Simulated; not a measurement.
Geometry relaxation, with input and output: TiO (part 2 of 2)

Continued. System: TiO (P-62m, 6 atoms in the cell). Method: DFT PBEsol, scalar-relativistic, plane waves, PAW, no spin polarisation; cutoff 420 eV, 12×12×12 k-mesh, Gaussian smearing of 0.1 eV. The structure derives from a Materials Project entry.

Geometry of the input (Å; fractional positions):
```
4.9891  0.0000  0.0000
-2.4945  4.3207  0.0000
0.0000  0.0000  2.8733
Ti 0.6667  0.3333  0.5000
Ti 0.3333  0.6667  0.5000
Ti 0.0000  0.0000  0.0000
O  0.6056  0.6056  0.0000
O  0.3944  0.0000  0.0000
O  0.0000  0.3944  0.0000
```

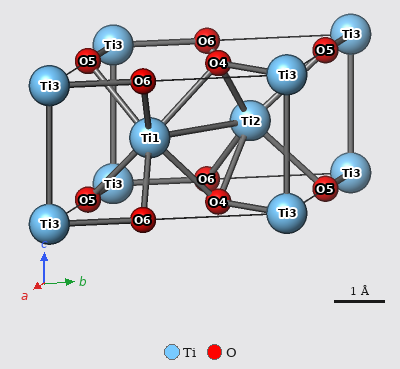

**Figure 1.** The geometry at step 4 of the log (ball-and-stick view of the cell of the calculation, seen slightly off an axis; atoms are numbered from 1 in the order of the input).

Output, continued
```
SCF iter   1: F=—  HF=-9112.833189 eV  |F-HF|=—  |Δ(HF+E_count)|=         —  Δρ=5.70e-6  dr2=2.62e-9  ethr=1.01e-8  ⟨swp⟩=4.3  Hψ=29155  notcnv=0
preconditioner: auto → Kerker (q_TF=auto, 2.678 Å⁻¹)  [metal: Δε(μ)=0.008 eV  Ē_g=10.022 eV  σ=0.100 eV  W_gap=0.04  n_scr=26 (ndim 8)  ℏωp=26.2 eV  f_vac=0.000  D(μ)=0.67/eV (n_scr^D=0)]
SCF iter   2: F=—  HF=-9112.833097 eV  |F-HF|=—  |Δ(HF+E_count)|=   9.20e-5  Δρ=2.72e-6  dr2=6.20e-10  ethr=4.84e-12  ⟨swp⟩=2.9  Hψ=8992  notcnv=0
SCF iter   3: F=—  HF=-9112.833097 eV  |F-HF|=—  |Δ(HF+E_count)|=  6.68e-10  Δρ=5.58e-7  dr2=1.03e-10  ethr=1.15e-12  ⟨swp⟩=2.0  Hψ=6110  notcnv=0
iter 4 did not close the SCF: its close was put off for the readings that it lacked (scf_convergence_deferred on its scf_iter line)
SCF iter   4: F=-9112.833097 eV  HF=-9112.833097 eV  |F-HF|=1.82e-12  |Δ(HF+E_count)|=  7.28e-12  Δρ=1.84e-7  dr2=6.74e-12  ethr=1.00e-12  ⟨swp⟩=1.2  Hψ=4426  notcnv=0
iter 5 did not close the SCF: its close was put off for the readings that it lacked (scf_convergence_deferred on its scf_iter line)
SCF iter   5: F=-9112.833097 eV  HF=-9112.833097 eV  |F-HF|=1.82e-12  |Δ(HF+E_count)|=  1.82e-12  Δρ=8.09e-8  dr2=2.63e-12  ethr=1.00e-12  ⟨swp⟩=1.0  Hψ=4389  notcnv=0
iter 6 did not close the SCF: its close was put off for the readings that it lacked (scf_convergence_deferred on its scf_iter line)
SCF iter   6: F=-9112.833097 eV  HF=-9112.833097 eV  |F-HF|=0.00e0  |Δ(HF+E_count)|=  1.82e-12  Δρ=2.60e-8  dr2=4.38e-13  ethr=1.00e-12  ⟨swp⟩=1.0  Hψ=4389  notcnv=0
iter 7 did not close the SCF: its close was put off for the readings that it lacked (scf_convergence_deferred on its scf_iter line)
SCF iter   7: F=-9112.833097 eV  HF=-9112.833097 eV  |F-HF|=0.00e0  |Δ(HF+E_count)|=  1.82e-12  Δρ=7.51e-9  dr2=2.18e-14  ethr=1.00e-12  ⟨swp⟩=1.0  Hψ=4389  notcnv=0
SCF iter   8: F=-9112.833097 eV  HF=-9112.833097 eV  |F-HF|=3.64e-12  |Δ(HF+E_count)|=  1.82e-12  Δρ=5.69e-9  dr2=1.02e-14  ethr=1.00e-12  ⟨swp⟩=2.2  Hψ=11227  notcnv=0
SCF 7 converged in 8 iterations: F = -9112.833097 eV  dr2 = 1.02e-14
relax step   7: F+E_penalty+E_count = -9112.83309680 eV  Δ(F+E_penalty+E_count) = +1.426e-4 eV  max|allowed force component| = 3.202e-4 eV/Å  Δτ_max = 0.0000 Å  P = -0.004 GPa  Ω = 60.384 Å³  stress off target by 3.79e-3 GPa  SCF on the basis re-selected at this cell (its energy is not comparable with the rows above)  (8 SCF iters)
```

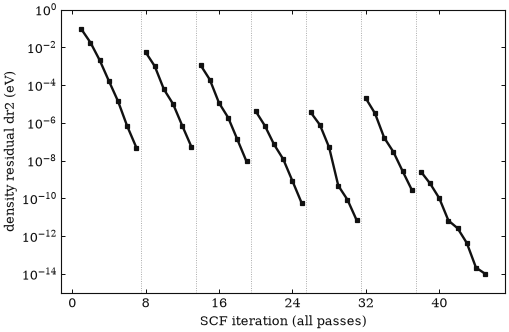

**Figure 2.** Convergence of the self-consistent field: density residual dr2 against the SCF iteration. The dotted lines part the SCF passes of the relaxation: geometry steps, rejected trials and re-solves on a re-selected basis. The 7 passes take 6 to 8 iterations each, 45 in all.

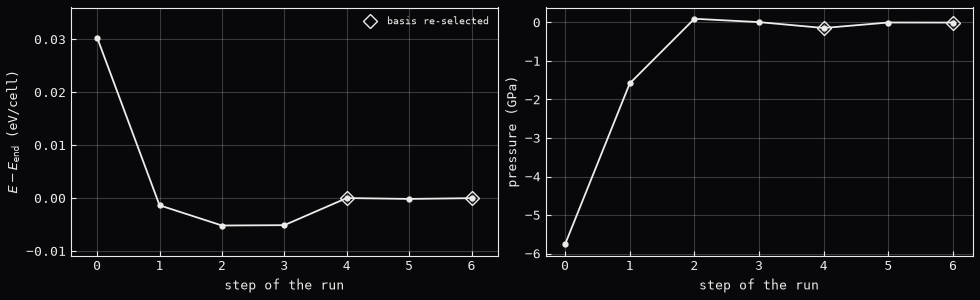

**Figure 3.** Progress of the relaxation, step by step (the first geometry is step 0 here and step 1 in the log).

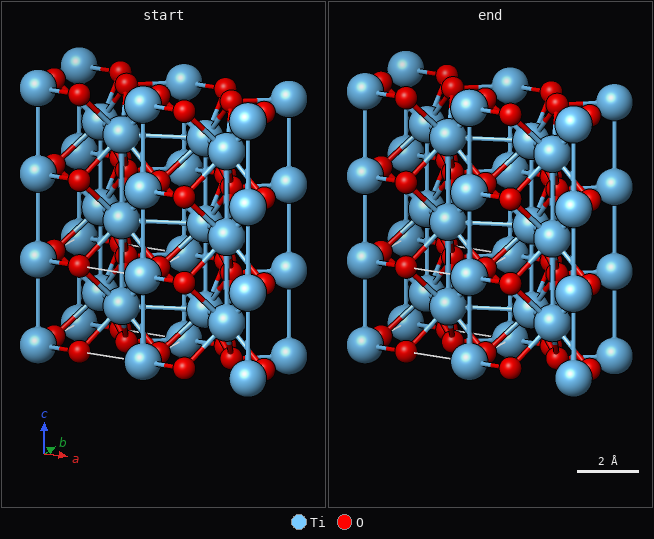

**Figure 4.** Before (left) and after (right) the relaxation, at one scale (ball-and-stick view of the cell of the calculation, repeated 2 × 1 × 3, seen slightly off an axis). After 4 geometry steps the energy has fallen by 30.5 meV per cell of the calculation. Largest force component: 0.03 eV/Å at the start, 0.00032 eV/Å at the end. The pressure goes from −5.76 to 0.00 GPa. The atoms keep their places relative to the cell (all moves are under 0.005 Å). Cell: a = b 4.989 → 4.958 Å (−0.6 %), c 2.873 → 2.836 Å (−1.3 %). Volume −2.5 %. Among the contacts that change: Ti1–Ti1 2.873 → 2.836 Å, Ti1–O4 2.101 → 2.081 Å, Ti1–Ti2 2.880 → 2.863 Å, Ti3–O4 1.968 → 1.957 Å. The space group stays P-62m (No. 189). The energy change given includes the shifts at the re-selections in mid-walk, which come without any move. A last SCF at the same geometry on a re-selected plane-wave basis shifts the energy by +0.1 meV per cell of the calculation. (Atoms are counted from 1 in the order of the input.)

```
basis re-selected at this cell: Δ(F+E_penalty+E_count) = +1.426e-4 eV, ΔP = -0.002 GPa vs the last step (what re-selecting the basis moved, of the pressure what is left beyond the Pulay correction that the steps carried, after the strain that the cell walked since its last selection, with what the two solves' SCF thresholds leave and, on support functions, any second-order correction that the steps lacked; it is no measure of the basis error at this ecutwfc). This SCF's stress stands 3.79e-3 GPa from its target on what of the cell is left free (relax.cell.stress_tol is 5.00e-2 GPa) and its largest allowed force component is 3.20e-4 eV/Å (relax.f_tol is 5.00e-3 eV/Å): within both
SCF converged after 8 iterations
Free energy (F): -9112.833097 eV
Harris-Foulkes:  -9112.833097 eV  (|F-HF|=3.64e-12)
Internal energy: -9112.829735 eV  (E = F + TS)
E sigma→0 (E₀):  -9112.831416 eV
Entropy (-TS):   -0.003362 eV (-0.560 meV/atom)
Fermi energy:    16.412250 eV
--- Per-component energies (eV) ---
  E_band       = -345.490163
  E_kinetic    = 1353.942555
  E_local      = -2950.256030  (includes V_loc(G=0)·N_el)
  E_nonlocal   = 170.675175
  E_hartree    = 1175.352008
  E_xc         = -513.879996
  E_vxc        = -652.243871  (∫ρ·V_xc dr)
  E_paw        = -3524.776491  (= ΣΔE_a)
  E_vpaw       = -618.319727  (= ΣTr[D̂ρ^β])
  E_aug_tail   = 0.007718  (compensation charges beyond the density's cutoff)
  E_ewald      = -4824.418690
  E_core_change = 0.524017  (= ΣΔE_core)
  E_smearing   = -0.003362  (= −TS)
  E_closure    = -0.000000  (closes the sum)
  Σ components = -9112.833097   (vs F -9112.833097, Δ=0.00e0)
--- Forces (eV/Å), atoms counted from 1 ---
  atom   1  Ti     0.00000000     0.00000000     0.00000000
  atom   2  Ti    -0.00000000    -0.00000000     0.00000000
  atom   3  Ti    -0.00000000    -0.00000000     0.00000000
  atom   4  O     -0.00016008    -0.00027727     0.00000000
  atom   5  O      0.00032016     0.00000000     0.00000000
  atom   6  O     -0.00016008     0.00027727     0.00000000
  max |Σ_I F_I| component: 4.63e-18 eV/Å
--- Stress (GPa, compression-positive) ---
       -0.003367      -0.000000       0.000000
       -0.000000      -0.003367       0.000000
        0.000000       0.000000      -0.003791
  P = ⅓ Tr σ = -0.0035 GPa (-0.035 kbar)
--- Band table (eV; the first three rows and the last of 133) ---
  k-point 0: bands = ["-41.6530", "-41.5638", "-41.0619", "-18.2616", "-18.2616", "-17.9362", "-17.9362", "-17.9053", "-17.8060", "-17.5948", "-17.5948", "-16.9788", "-5.8142", "-4.1746", "-4.1746", "6.8620", "8.5886", "8.5886", "9.5662", "9.5662", "9.6920", "10.3679", "10.3679", "10.7903", "12.8984", "15.4852", "15.5123", "15.5123", "16.7097", "16.7097", "17.2190", "17.2190", "17.5504"]
  k-point 1: bands = ["-41.6483", "-41.5596", "-41.0584", "-18.2504", "-18.2504", "-17.9549", "-17.9277", "-17.9277", "-17.8436", "-17.5956", "-17.5956", "-17.0095", "-5.7351", "-4.1918", "-4.1918", "6.9898", "8.5309", "8.5309", "9.5085", "9.5085", "9.7343", "10.3375", "10.3375", "10.3911", "13.2983", "15.4050", "15.4050", "15.6562", "16.8773", "16.8773", "17.2874", "17.2874", "17.6092"]
  k-point 2: bands = ["-41.6353", "-41.5481", "-41.0490", "-18.2196", "-18.2196", "-18.0881", "-17.9454", "-17.9036", "-17.9036", "-17.5985", "-17.5985", "-17.0925", "-5.5178", "-4.2396", "-4.2396", "7.3443", "8.3704", "8.3704", "9.3528", "9.3528", "9.4732", "9.9794", "10.2792", "10.2792", "14.1285", "15.2062", "15.2062", "16.1521", "17.1521", "17.1521", "17.3703", "17.3703", "17.7762"]
  k-point 132: bands = ["-41.5411", "-41.5411", "-41.0102", "-18.5010", "-18.5010", "-18.1443", "-17.9346", "-17.9346", "-17.7363", "-17.6172", "-17.6172", "-17.4064", "-4.6406", "-4.3811", "-4.3811", "7.8231", "7.8231", "8.1751", "8.1751", "8.4837", "8.6598", "9.2462", "10.5791", "10.5791", "14.8614", "14.8614", "14.9277", "17.7183", "17.7183", "17.8227", "17.8227", "17.8757", "18.1050"]
--- Relaxed structure (5 steps of the walk, 5 accepted, 2 SCFs on fresh bases) ---
  F+E_penalty+E_count = -9112.83309680 eV   max|allowed force component| = 3.202e-4 eV/Å   (the final SCF, on the basis selected at the relaxed cell)
  cell:  # Å, volume = 60.3840 Å³
    - [4.958439969040337, -5.059431858165366e-36, 0.0]
    - [-2.4792199845201686, 4.294134976329056, 0.0]
    - [0.0, 0.0, 2.835967650816884]
  atoms:
    - { symbol: Ti, position: [0.6666666666666666, 0.3333333333333333, 0.49999999999999994] }
    - { symbol: Ti, position: [0.3333333333333333, 0.6666666666666666, 0.49999999999999994] }
    - { symbol: Ti, position: [-2.416774924582991e-20, 4.182223583042251e-21, 0.0] }
    - { symbol: O, position: [0.6052948635778287, 0.6052948635778287, 0.0] }
    - { symbol: O, position: [0.39470513642217114, 4.1822235830420434e-21, 0.0] }
    - { symbol: O, position: [5.551115123125783e-17, 0.39470513642217125, 0.0] }
```

Trajectory as extended XYZ (Å, eV, eV/Å), 7 frames, from step=1 to step=7
```
6
Lattice="4.9891 0.0000 0.0000 -2.4945 4.3207 0.0000 0.0000 0.0000 2.8733" Properties=species:S:1:pos:R:3:forces:R:3 step=1 energy=-9112.80276 pressure_GPa=-5.76
Ti    2.4945    1.4402    1.4367    0.0000   0.0000   0.0000
Ti    0.0000    2.8805    1.4367    0.0000   0.0000   0.0000
Ti    0.0000    0.0000    0.0000    0.0000   0.0000   0.0000
O     1.5106    2.6164    0.0000    0.0148   0.0256   0.0000
O     1.9679    0.0000    0.0000   -0.0296   0.0000   0.0000
O    -0.9839    1.7043    0.0000    0.0148  -0.0256   0.0000
6
Lattice="4.9684 0.0000 0.0000 -2.4842 4.3028 0.0000 0.0000 0.0000 2.8454" Properties=species:S:1:pos:R:3:forces:R:3 step=2 energy=-9112.83444 pressure_GPa=-1.58
Ti    2.4842    1.4343    1.4227    0.0000   0.0000   0.0000
Ti    0.0000    2.8685    1.4227    0.0000   0.0000   0.0000
Ti    0.0000    0.0000    0.0000    0.0000   0.0000   0.0000
O     1.5048    2.6063    0.0000   -0.0086  -0.0150   0.0000
O     1.9589    0.0000    0.0000    0.0173   0.0000   0.0000
O    -0.9794    1.6964    0.0000   -0.0086   0.0150   0.0000
6
Lattice="4.9580 0.0000 0.0000 -2.4790 4.2938 0.0000 0.0000 0.0000 2.8372" Properties=species:S:1:pos:R:3:forces:R:3 step=3 energy=-9112.83826 pressure_GPa=0.10
Ti    2.4790    1.4313    1.4186    0.0000   0.0000   0.0000
Ti    0.0000    2.8625    1.4186    0.0000   0.0000   0.0000
Ti    0.0000    0.0000    0.0000    0.0000   0.0000   0.0000
O     1.5008    2.5994    0.0000   -0.0045  -0.0078   0.0000
O     1.9565    0.0000    0.0000    0.0090   0.0000   0.0000
O    -0.9782    1.6944    0.0000   -0.0045   0.0078   0.0000
6
Lattice="4.9591 0.0000 0.0000 -2.4795 4.2947 0.0000 0.0000 0.0000 2.8370" Properties=species:S:1:pos:R:3:forces:R:3 step=4 energy=-9112.83820 pressure_GPa=0.01
Ti    2.4795    1.4316    1.4185    0.0000   0.0000   0.0000
Ti    0.0000    2.8631    1.4185    0.0000   0.0000   0.0000
Ti    0.0000    0.0000    0.0000    0.0000   0.0000   0.0000
O     1.5010    2.5998    0.0000   -0.0021  -0.0036   0.0000
O     1.9571    0.0000    0.0000    0.0041   0.0000   0.0000
O    -0.9785    1.6949    0.0000   -0.0021   0.0036   0.0000
6
Lattice="4.9591 0.0000 0.0000 -2.4795 4.2947 0.0000 0.0000 0.0000 2.8370" Properties=species:S:1:pos:R:3:forces:R:3 step=5 energy=-9112.83308 pressure_GPa=-0.14
Ti    2.4795    1.4316    1.4185    0.0000   0.0000   0.0000
Ti    0.0000    2.8631    1.4185    0.0000   0.0000   0.0000
Ti    0.0000    0.0000    0.0000    0.0000   0.0000   0.0000
O     1.5010    2.5998    0.0000   -0.0020  -0.0034   0.0000
O     1.9571    0.0000    0.0000    0.0040   0.0000   0.0000
O    -0.9785    1.6949    0.0000   -0.0020   0.0034   0.0000
6
Lattice="4.9584 0.0000 0.0000 -2.4792 4.2941 0.0000 0.0000 0.0000 2.8360" Properties=species:S:1:pos:R:3:forces:R:3 step=6 energy=-9112.83324 pressure_GPa=-0.00
Ti    2.4792    1.4314    1.4180    0.0000   0.0000   0.0000
Ti    0.0000    2.8628    1.4180    0.0000   0.0000   0.0000
Ti    0.0000    0.0000    0.0000    0.0000   0.0000   0.0000
O     1.5007    2.5992    0.0000   -0.0002  -0.0003   0.0000
O     1.9571    0.0000    0.0000    0.0003   0.0000   0.0000
O    -0.9786    1.6949    0.0000   -0.0002   0.0003   0.0000
6
Lattice="4.9584 0.0000 0.0000 -2.4792 4.2941 0.0000 0.0000 0.0000 2.8360" Properties=species:S:1:pos:R:3:forces:R:3 step=7 energy=-9112.83310 pressure_GPa=-0.00
Ti    2.4792    1.4314    1.4180    0.0000   0.0000   0.0000
Ti    0.0000    2.8628    1.4180    0.0000   0.0000   0.0000
Ti    0.0000    0.0000    0.0000    0.0000   0.0000   0.0000
O     1.5007    2.5992    0.0000   -0.0002  -0.0003   0.0000
O     1.9571    0.0000    0.0000    0.0003   0.0000   0.0000
O    -0.9786    1.6949    0.0000   -0.0002   0.0003   0.0000
```

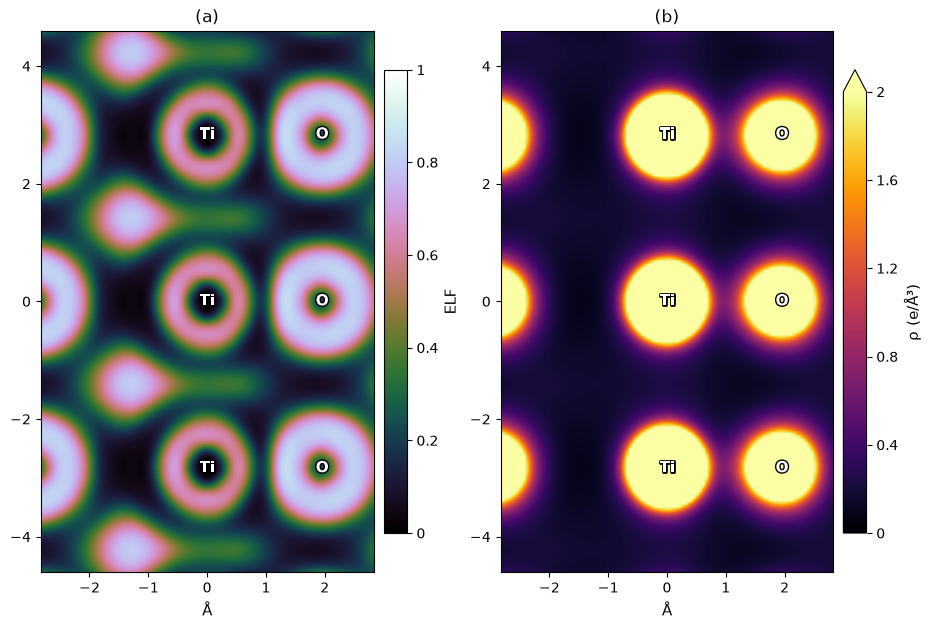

**Figure 5.** (a) ELF; (b) valence electron density on the (010) plane of the conventional cell. Atoms in the plane: Ti and O. Ti–O (1.96 Å): ρ at the midpoint is about 0.7 e/Å³; the ELF is about 0.20 at the midpoint (a polar contact without a shared pair, in a metal). Ti–Ti (2.84 Å): ρ is about 0.23 e/Å³ halfway; the ELF is about 0.35 at the midpoint (no shared electron pair). Away from the nuclei the density in this plane falls to 0.1 e/Å³ at its lowest.The strong features right at Ti lie inside the PAW spheres (semicore, d or f shells) and say nothing about bonding. The fields are those of the smooth PAW valence density.

Time and hardware: a run of the PBEsol cell relaxation behind this (6 atoms in its input) took 3.7 min (wall time) on one thread of Arm Neoverse V1, with a peak memory of 0.48 GiB. The command was `dft run input.yaml --threads 1 --pin off --max-ram 2560MiB --backend cpu --events-out ev --progress --plain --runs-dir out`. The host was shared, and the program was a development build.
